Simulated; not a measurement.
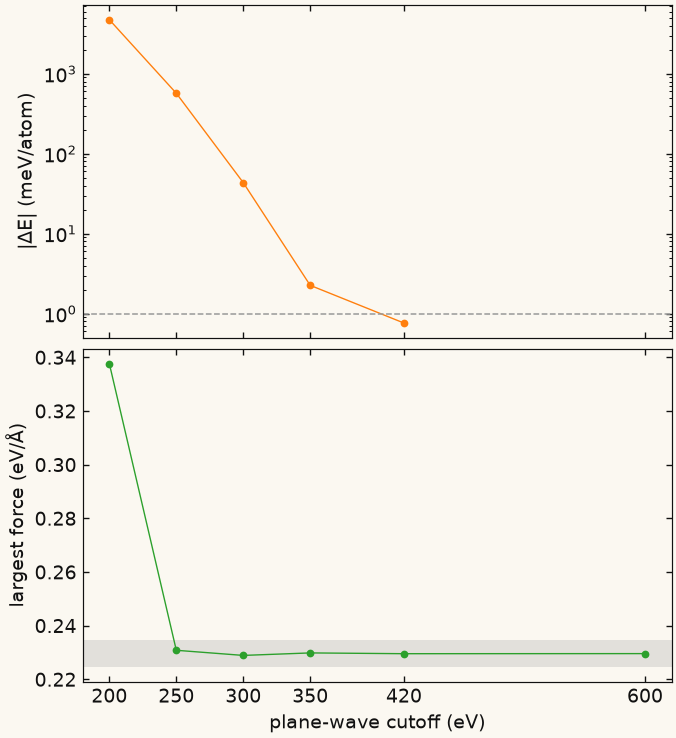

One cell, run at 6 values of the plane-wave cutoff (density cutoff scaled with it).
The run: CaIn (P1, 2 atoms in the cell), by DFT PBE, scalar-relativistic, plane waves, PAW; 8×8×8 k-mesh, Gaussian smearing of 0.1 eV.
ΔE is the free energy less its value at the largest setting, 600 eV.
Dashed lines or grey bands mark the tolerance: 1 meV/atom and 0.005 eV/Å.
The atoms sit off their equilibrium sites.

Q: What is enough for the free energy to 1 meV/atom?

A: The free energy is within 1 meV/atom of the largest setting's value from 420 eV on. It is off by 4700 meV/atom at 200 eV, 43 meV/atom at 300 eV and 2.3 meV/atom at 350 eV (always above it). The smaller bases give higher energies, which fall towards the limit as the basis grows.

Q: How does the largest force behave (tolerance 0.005 eV/Å)?

A: The largest force is within 0.005 eV/Å of the largest setting's value from 250 eV on. It is 0.338 eV/Å at 200 eV and 0.230 eV/Å at 600 eV.

Run times: 6 timed runs behind this (PBE single point; inputs of 2 atoms) took 4.8 to 20 s of wall time each (median 7.6 s), on 2 threads (processor not recorded). The program was a development build.
